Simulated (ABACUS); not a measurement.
# Run report: LiBr, band-structure run

LiBr (Fm-3m, 2 atoms in the cell), computed with Kohn-Sham DFT of a periodic cell, PBEsol, unnamed-code NC PBE, no spin polarisation (ABACUS 3.10.1).

The structure derives from an entry of the Crystallography Open Database. It belongs to a series of runs on one base structure; here: bands on the converged density.

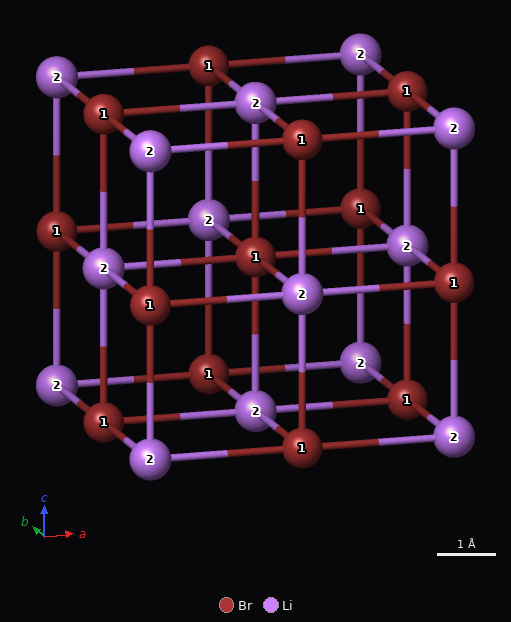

The structure as given in the input (ball-and-stick view of the cell 4 times as large as that of the calculation, set on its symmetry axes, seen slightly off an axis; atoms are numbered from 1 in the order of the input). An atom can appear more than once, as a periodic image.

**Input**
```
INPUT_PARAMETERS
suffix              LiBr
calculation         nscf
basis_type          pw
pseudo_dir          ./
symmetry            -1
dft_functional      pbesol
ecutwfc             76.0
pseudo_rcut         7
nspin               1
nbands              15
ks_solver           dav
smearing_method     fd
smearing_sigma      0.00367493
scf_thr             1e-08
scf_nmax            100
mixing_type         broyden
mixing_beta         0.7
init_chg            file
pw_diag_thr         1e-07
out_band            1
kpar                4
```

**File STRU**
```
ATOMIC_SPECIES
Br 79.9040 Br.upf
Li 6.9400 Li.upf

LATTICE_CONSTANT
1.8897261246

LATTICE_VECTORS
0.0000000000 2.7506500000 2.7506500000
2.7506500000 0.0000000000 2.7506500000
2.7506500000 2.7506500000 0.0000000000

ATOMIC_POSITIONS
Direct

Br
0.0
1
0.5000000000 0.5000000000 0.5000000000 1 1 1

Li
0.0
1
0.0000000000 0.0000000000 0.0000000000 1 1 1
```

**File KPT**
```
K_POINTS
12
Line
0.00000000 0.00000000 0.00000000 10 // G
0.50000000 0.00000000 0.50000000 10 // X
0.50000000 0.25000000 0.75000000 10 // W
0.37500000 0.37500000 0.75000000 10 // K
0.00000000 0.00000000 0.00000000 10 // G
0.50000000 0.50000000 0.50000000 10 // L
0.62500000 0.25000000 0.62500000 10 // U
0.50000000 0.25000000 0.75000000 10 // W
0.50000000 0.50000000 0.50000000 10 // L
0.37500000 0.37500000 0.75000000 1 // K
0.62500000 0.25000000 0.62500000 10 // U
0.50000000 0.00000000 0.50000000 1 // X
```

Hardware: 4 threads of Intel Xeon (Sapphire Rapids), 32 GiB of memory available, shared host.

Command:
```bash
OMP_NUM_THREADS=1 mpirun -np 4 abacus > log
```

**The program's output**
```
ABACUS v3.10.1

               Atomic-orbital Based Ab-initio Computation at UStc

 ------------------------------------------------------------------------------------

 READING GENERAL INFORMATION
                           global_out_dir = OUT.LiBr/
                           global_in_card = INPUT
                               pseudo_dir = ./
                              orbital_dir =
                                    DSIZE = 4
                                    GSIZE = 1

 READING UNITCELL INFORMATION
                                    ntype = 2
                  lattice constant (Bohr) = 1.88973
              lattice constant (Angstrom) = 1

 READING ATOM TYPE 1
                               atom label = Br
                      L=0, number of zeta = 1
                      L=1, number of zeta = 1
                      L=2, number of zeta = 1
             number of atom for this type = 1

 READING ATOM TYPE 2
                               atom label = Li
                      L=0, number of zeta = 1
                      L=1, number of zeta = 1
                      L=2, number of zeta = 1
             number of atom for this type = 1

                        TOTAL ATOM NUMBER = 2
DIRECT COORDINATES
    atom                   x                   y                   z     mag                  vx                  vy                  vz
taud_Br1            0.5000000000        0.5000000000        0.5000000000  0.0000        0.0000000000        0.0000000000        0.0000000000
taud_Li1            0.0000000000        0.0000000000        0.0000000000  0.0000        0.0000000000        0.0000000000        0.0000000000

                          Volume (Bohr^3) = 280.888
                             Volume (A^3) = 41.6232

 Lattice vectors: (Cartesian coordinate: in unit of a_0)
                   +0            +2.75065            +2.75065
             +2.75065                  +0            +2.75065
             +2.75065            +2.75065                  +0
 Reciprocal vectors: (Cartesian coordinate: in unit of 2 pi/a_0)
            -0.181775           +0.181775           +0.181775
            +0.181775           -0.181775           +0.181775
            +0.181775           +0.181775           -0.181775
 The esolver type has been set to : ksdft_pw

                PAO radial cut off (Bohr) = 7

 Read in pseudopotential file is Br.upf
                     pseudopotential type = NC
          exchange-correlation functional = PBE
                 nonlocal core correction = 1
                        valence electrons = 7
                                     lmax = 2
                           number of zeta = 2
                     number of projectors = 6
                           L of projector = 0
                           L of projector = 0
                           L of projector = 1
                           L of projector = 1
                           L of projector = 2
                           L of projector = 2
 XC functional updated to : pbesol
          exchange-correlation functional = PBESOL
                PAO radial cut off (Bohr) = 7

 Read in pseudopotential file is Li.upf
                     pseudopotential type = NC
          exchange-correlation functional = PBE
                 nonlocal core correction = 0
                        valence electrons = 3
                                     lmax = 1
                           number of zeta = 2
                     number of projectors = 4
                           L of projector = 0
                           L of projector = 0
                           L of projector = 1
                           L of projector = 1
 XC functional updated to : pbesol
          exchange-correlation functional = PBESOL
     initial pseudo atomic orbital number = 6

 SETUP THE ELECTRONS NUMBER
            electron number of element Br = 7
      total electron number of element Br = 7
            electron number of element Li = 3
      total electron number of element Li = 3
            AUTOSET number of electrons:  = 10
                           occupied bands = 5
                                   NBANDS = 15
                                   NLOCAL = 18

%%%%%%%%%%%%%%%%%%%%%%%%%%%%%%%%%%%%%%%%%%%%%%%%%%%%%%%%%%%%%%%%%%%%%%%%%%%%%%%%%%%%%%%%%%%%%%%%%%%%%%%%%%
 Warning: the number of valence electrons in pseudopotential > 1 for Li: [He] 2s1
 Pseudopotentials with additional electrons can yield (more) accurate outcomes, but may be less efficient.
 If you're confident that your chosen pseudopotential is appropriate, you can safely ignore this warning.
%%%%%%%%%%%%%%%%%%%%%%%%%%%%%%%%%%%%%%%%%%%%%%%%%%%%%%%%%%%%%%%%%%%%%%%%%%%%%%%%%%%%%%%%%%%%%%%%%%%%%%%%%%

 SETUP THE PLANE WAVE BASIS
 energy cutoff for charge/potential (unit:Ry) = 304
            fft grid for charge/potential = [ 45, 45, 45 ]
                        fft grid division = [ 1, 1, 1 ]
        big fft grid for charge/potential = [ 45, 45, 45 ]
                                     nbxx = 91125
                                     nrxx = 91125

 SETUP PLANE WAVES FOR CHARGE/POTENTIAL
                    number of plane waves = 25125
                         number of sticks = 1135

 PARALLEL PW FOR CHARGE/POTENTIAL
     PROC   COLUMNS(POT)             PW
        1           1135          25125
 --------------- sum -------------------
        1           1135          25125
                            number of |g| = 280
                                  max |g| = 27.4911
                                  min |g| = 0

----------- Double Check Mixing Parameters Begin ------------
mixing_type: broyden
mixing_beta: 0.7
mixing_gg0: 1
mixing_gg0_min: 0.1
mixing_ndim: 8
----------- Double Check Mixing Parameters End ------------

 SETUP K-POINTS
                                    nspin = 1
                                   nkstot = 102
K-POINTS DIRECT COORDINATES
 KPOINTS    DIRECT_X    DIRECT_Y    DIRECT_Z  WEIGHT
       1  0.00000000  0.00000000  0.00000000  1.0000
       2  0.05000000  0.00000000  0.05000000  1.0000
       3  0.10000000  0.00000000  0.10000000  1.0000
       4  0.15000000  0.00000000  0.15000000  1.0000
       5  0.20000000  0.00000000  0.20000000  1.0000
       6  0.25000000  0.00000000  0.25000000  1.0000
       7  0.30000000  0.00000000  0.30000000  1.0000
       8  0.35000000  0.00000000  0.35000000  1.0000
       9  0.40000000  0.00000000  0.40000000  1.0000
      10  0.45000000  0.00000000  0.45000000  1.0000
      11  0.50000000  0.00000000  0.50000000  1.0000
      12  0.50000000  0.02500000  0.52500000  1.0000
      13  0.50000000  0.05000000  0.55000000  1.0000
      14  0.50000000  0.07500000  0.57500000  1.0000
      15  0.50000000  0.10000000  0.60000000  1.0000
      16  0.50000000  0.12500000  0.62500000  1.0000
      17  0.50000000  0.15000000  0.65000000  1.0000
      18  0.50000000  0.17500000  0.67500000  1.0000
      19  0.50000000  0.20000000  0.70000000  1.0000
      20  0.50000000  0.22500000  0.72500000  1.0000
      21  0.50000000  0.25000000  0.75000000  1.0000
      22  0.48750000  0.26250000  0.75000000  1.0000
      23  0.47500000  0.27500000  0.75000000  1.0000
      24  0.46250000  0.28750000  0.75000000  1.0000
      25  0.45000000  0.30000000  0.75000000  1.0000
      26  0.43750000  0.31250000  0.75000000  1.0000
      27  0.42500000  0.32500000  0.75000000  1.0000
      28  0.41250000  0.33750000  0.75000000  1.0000
      29  0.40000000  0.35000000  0.75000000  1.0000
      30  0.38750000  0.36250000  0.75000000  1.0000
[... 72 further k points ...]

           k-point number in this process = 26
       minimum distributed K point number = 25

[... K-POINTS CARTESIAN COORDINATES: 26 rows ...]

[... K-POINTS DIRECT COORDINATES: 26 rows ...]

 SETUP PLANE WAVES FOR WAVE FUNCTIONS
     energy cutoff for wavefunc (unit:Ry) = 76
              fft grid for wave functions = [ 45, 45, 45 ]
                    number of plane waves = 3839
                         number of sticks = 313

 PARALLEL PW FOR WAVE FUNCTIONS
     PROC   COLUMNS(POT)             PW
        1            313           3839
 --------------- sum -------------------
        1            313           3839

 SETUP NONLOCAL PSEUDOPOTENTIALS IN PLANE WAVE BASIS
 Br non-local projectors:
 projector 1 L=0
 projector 2 L=0
 projector 3 L=1
 projector 4 L=1
 projector 5 L=2
 projector 6 L=2
 Li non-local projectors:
 projector 1 L=0
 projector 2 L=0
 projector 3 L=1
 projector 4 L=1
      TOTAL NUMBER OF NONLOCAL PROJECTORS = 26

 Init Non-Local PseudoPotential table :
 Init Non-Local-Pseudopotential done.

                                     npwx = 3162

 Make real space PAO into reciprocal space.
       max mesh points in Pseudopotential = 701
     dq(describe PAO in reciprocal space) = 0.01
                                    max q = 1050

 number of pseudo atomic orbitals for Br is 2
WARNING: norm of atomic wavefunction # 1 of atomic type Br is 0.999998, renormalized
WARNING: norm of atomic wavefunction # 2 of atomic type Br is 0.999783, renormalized

 number of pseudo atomic orbitals for Li is 2
WARNING: norm of atomic wavefunction # 2 of atomic type Li is 0.972901, renormalized

 -------------------------------------------
 NONSELF-CONSISTENT
 -------------------------------------------
                                 init_chg = file
 try to read charge from file
 Read in the charge density: OUT.LiBr//LiBr-CHARGE-DENSITY.restart

 PW ALGORITHM --------------- ION=   1  ELEC=   1--------------------------------
 k(1/102) Iter steps (avg)=10 threshold=1e-07
 k(2/102) Iter steps (avg)=11 threshold=1e-07
 k(3/102) Iter steps (avg)=10 threshold=1e-07
 k(4/102) Iter steps (avg)=12 threshold=1e-07
 k(5/102) Iter steps (avg)=13 threshold=1e-07
 k(6/102) Iter steps (avg)=15 threshold=1e-07
 k(7/102) Iter steps (avg)=18 threshold=1e-07
 k(8/102) Iter steps (avg)=16 threshold=1e-07
 k(9/102) Iter steps (avg)=20 threshold=1e-07
 k(10/102) Iter steps (avg)=16 threshold=1e-07
 k(11/102) Iter steps (avg)=18 threshold=1e-07
 k(12/102) Iter steps (avg)=18 threshold=1e-07
 k(13/102) Iter steps (avg)=15 threshold=1e-07
 k(14/102) Iter steps (avg)=16 threshold=1e-07
 k(15/102) Iter steps (avg)=15 threshold=1e-07
 k(16/102) Iter steps (avg)=17 threshold=1e-07
 k(17/102) Iter steps (avg)=15 threshold=1e-07
 k(18/102) Iter steps (avg)=18 threshold=1e-07
 k(19/102) Iter steps (avg)=23 threshold=1e-07
 k(20/102) Iter steps (avg)=23 threshold=1e-07
 k(21/102) Iter steps (avg)=24 threshold=1e-07
 k(22/102) Iter steps (avg)=21 threshold=1e-07
 k(23/102) Iter steps (avg)=24 threshold=1e-07
 k(24/102) Iter steps (avg)=23 threshold=1e-07
 k(25/102) Iter steps (avg)=23 threshold=1e-07
 k(26/102) Iter steps (avg)=20 threshold=1e-07
[... levels at 26 k points of this process ...]

 Density error is 0.00000000000
                          Error Threshold = 1.00000000000e-07
----------------------------------------------------------
     Energy           Rydberg                 eV
----------------------------------------------------------
 E_KohnSham     -53.5887974476       -729.1129942559
 E_KS(sigma->0) -53.5887974476       -729.1129942559
 E_Harris       -53.5887974476       -729.1129942559
 E_band         -7.5265379325        -102.4038020950
 E_one_elec     -8.8279906500        -120.1109747312
 E_Hartree      6.5663041506         89.3391512487
 E_xc           -21.3451687889       -290.4159203011
 E_Ewald        -29.9819421593       -407.9252504722
 E_entropy(-TS) -0.0000000000        -0.0000000000
 E_descf        0.0000000000         0.0000000000
 E_exx          0.0000000000         0.0000000000
 E_Fermi        0.2304230354         3.1350662322
----------------------------------------------------------

 charge density convergence is achieved
 final etot is -729.11299426 eV
 EFERMI = 3.1350662322 eV

 STATE ENERGY(eV) AND OCCUPATIONS    NSPIN == 1
 1/26 kpoint (Cartesian) = 0.0000 0.0000 0.0000 (3143 pws)
       1       -41.8027      0.0196078
       2       -11.5173      0.0196078
       3        1.93710      0.0196078
       4        1.93710      0.0196078
       5        1.93710      0.0196078
       6        6.70135    2.07031e-33
       7        12.3306    2.63389e-82
       8        12.3306    2.63389e-82
       9        12.3306    2.63388e-82
      10        14.1257        0.00000
      11        14.1257        0.00000
      12        14.1257        0.00000
      13        15.1071        0.00000
      14        15.1071        0.00000
      15        15.6061        0.00000

 2/26 kpoint (Cartesian) = 0.0000 0.018178 0.0000 (3135 pws)
       1       -41.8027      0.0196078
       2       -11.5032      0.0196078
       3        1.83642      0.0196078
       4        1.90343      0.0196078
       5        1.90343      0.0196078
       6        6.84526    1.16430e-34
       7        12.1087    2.22863e-80
       8        12.3326    2.53270e-82
       9        12.3326    2.53270e-82
      10        13.2611        0.00000
      11        14.2862        0.00000
      12        14.2862        0.00000
      13        15.1481        0.00000
      14        15.9242        0.00000
      15        16.0916        0.00000

 3/26 kpoint (Cartesian) = 0.0000 0.036355 0.0000 (3159 pws)
       1       -41.8026      0.0196078
       2       -11.4617      0.0196078
       3        1.56438      0.0196078
       4        1.80772      0.0196078
       5        1.80772      0.0196078
       6        7.24506    3.92186e-38
       7        11.6093    4.85751e-76
       8        12.1794    5.42263e-81
       9        12.3633    1.37160e-82
      10        12.3633    1.37160e-82
      11        14.7353        0.00000
      12        14.7353        0.00000
      13        15.2704        0.00000
      14        16.7122        0.00000
      15        17.5234        0.00000

 4/26 kpoint (Cartesian) = 0.0000 0.054533 0.0000 (3143 pws)
       1       -41.8024      0.0196078
       2       -11.3956      0.0196078
       3        1.18314      0.0196078
       4        1.66413      0.0196078
       5        1.66413      0.0196078
       6        7.82950    3.28927e-43
       7        11.0410    4.19139e-71
       8        11.2362    8.45793e-73
       9        12.4604    1.96517e-83
      10        12.4604    1.96517e-83
      11        15.4143        0.00000
      12        15.4143        0.00000
      13        15.4715        0.00000
      14        17.7608        0.00000
      15        19.0155        0.00000

 5/26 kpoint (Cartesian) = 0.0000 0.072710 0.0000 (3135 pws)
       1       -41.8022      0.0196078
       2       -11.3092      0.0196078
       3       0.749726      0.0196078
       4        1.49177      0.0196078
       5        1.49177      0.0196078
       6        8.50143    4.79517e-49
       7        10.4978    2.19218e-66
       8        10.4991    2.13331e-66
       9        12.6406    5.34859e-85
      10        12.6406    5.34859e-85
      11        15.7467        0.00000
      12        16.2721        0.00000
      13        16.2721        0.00000
      14        18.9755        0.00000
      15        20.4389        0.00000

 6/26 kpoint (Cartesian) = 0.0000 0.090888 0.0000 (3122 pws)
       1       -41.8020      0.0196078
       2       -11.2091      0.0196078
       3       0.307242      0.0196078
       4        1.31063      0.0196078
       5        1.31063      0.0196078
       6        8.97789    3.48585e-53
       7        10.0163    3.33508e-62
       8        10.2126    6.57571e-64
       9        12.9011    2.92309e-87
      10        12.9011    2.92308e-87
      11        16.0877        0.00000
      12        17.2602        0.00000
      13        17.2602        0.00000
      14        20.3181        0.00000
      15        21.5502        0.00000

[... levels at 20 further k points ...]

 --------------------------------------------
 !FINAL_ETOT_IS -729.1129942558908 eV
 --------------------------------------------

 Output bands in file: OUT.LiBr/BANDS_1.dat
```

**Standard output**
```
ABACUS Local thread limit: 96
v3.10.1

               Atomic-orbital Based Ab-initio Computation at UStc

 dft_functional readin is: pbesol
 dft_functional in pseudopot file is: PBE
 Please make sure this is what you need
 dft_functional readin is: pbesol
 dft_functional in pseudopot file is: PBE
 Please make sure this is what you need

%%%%%%%%%%%%%%%%%%%%%%%%%%%%%%%%%%%%%%%%%%%%%%%%%%%%%%%%%%%%%%%%%%%%%%%%%%%%%%%%%%%%%%%%%%%%%%%%%%%%%%%%%
 Warning: the number of valence electrons in pseudopotential > 1 for Li: [He] 2s1
 Pseudopotentials with additional electrons can yield (more) accurate outcomes, but may be less efficient.
 If you're confident that your chosen pseudopotential is appropriate, you can safely ignore this warning.
%%%%%%%%%%%%%%%%%%%%%%%%%%%%%%%%%%%%%%%%%%%%%%%%%%%%%%%%%%%%%%%%%%%%%%%%%%%%%%%%%%%%%%%%%%%%%%%%%%%%%%%%%

 UNIFORM GRID DIM        : 45 * 45 * 45
 UNIFORM GRID DIM(BIG)   : 45 * 45 * 45
 ---------------------------------------------------------
 ---------------------------------------------------------
 SPIN    KPOINTS         PROCESSORS  THREADS
 1       102             4           4
 ---------------------------------------------------------
 Use plane wave basis
 ---------------------------------------------------------
 ELEMENT NATOM       XC
 Br      1
 Li      1
 ---------------------------------------------------------
 Initial plane wave basis and FFT box
 ---------------------------------------------------------
 -------------------------------------------
 NONSELF-CONSISTENT :
 -------------------------------------------
 START CHARGE      : file
 ITER       ETOT/eV          EDIFF/eV         DRHO     TIME/s
 DA1     -7.29112994e+02   0.00000000e+00   0.0000e+00   8.23
```

**Summary**

| quantity | value |
| --- | --- |
| outcome | converged |
| space group (tolerance 0.01 Å) | Fm-3m (225) |
| electrons treated | 10 |
| gap on the band path | 4.76 eV |
| wall time | 8.8 s (CPU time 35 s) |
| peak memory | 0.36 GiB |
